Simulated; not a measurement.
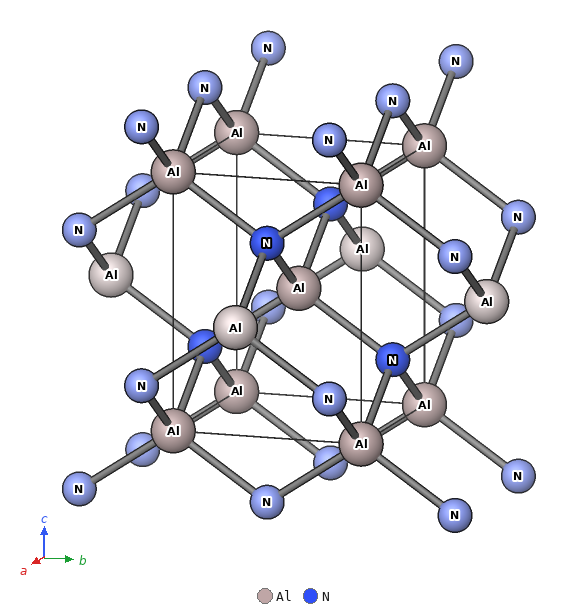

The figure gives a ball-and-stick picture of the atoms, viewed slightly off an axis. The conventional unit cell is outlined; an atom on or near a face, edge or corner is repeated at each equivalent position. The first bonded neighbours in the surrounding cells are also shown, in fainter colours.

AlN, space group I-4m2 (No. 119), a = 3.090 Å, b = 3.090 Å, c = 4.127 Å, α = 90.00°, β = 90.00°, γ = 90.00°. Its origin is a structure listed in the Materials Project. The cell was then strained or its atoms displaced on purpose. It went into a calculation with the program.

This one geometry was computed with an electronic-structure code (DFT, plane waves, PAW) at three levels of theory: r2SCAN, PBE and HSE06. It was relaxed with r2SCAN and then strained.

Which level gives the highest pressure at this volume, and what does that say about its equilibrium volume?

Highest: PBE (17.7 GPa), which points to the largest equilibrium volume. Lowest, with the smallest volume: HSE06 (12.4 GPa). Levels within 0.5 GPa of each other can't be told apart.

How does the band gap change with the level of theory?

PBE: a gap of 3.05 eV, indirect; r2SCAN: a gap of 3.68 eV, indirect; HSE06: a gap of 4.30 eV, indirect.

Collect the results in a table.

| level | cutoff (eV) | k-mesh of the run's cell | gap (eV) | pressure (GPa) |
| --- | --- | --- | --- | --- |
| r2SCAN | 500 | 10×10×10 | 3.68 | 13.1 |
| PBE | 420 | 10×10×10 | 3.05 | 17.7 |
| HSE06 | 420 | 8×8×8 | 4.30 | 12.4 |

Gaps are taken on the k-mesh, the band path or extra points of each run.

Wall-clock times with 2 atoms in the input: PBE single point, 0.66 s; r2SCAN single point, 1.3 s; HSE06 single point, 11 s. They ran on 4 threads of Arm Neoverse V2. Launch command: `dft run input.yaml --threads 4 --pin off --max-ram 5529MiB --backend cpu --events-out ev --progress --plain --runs-dir out`. This isn't a like-for-like benchmark. The hosts were shared, so the times are rough. The program was a development build.
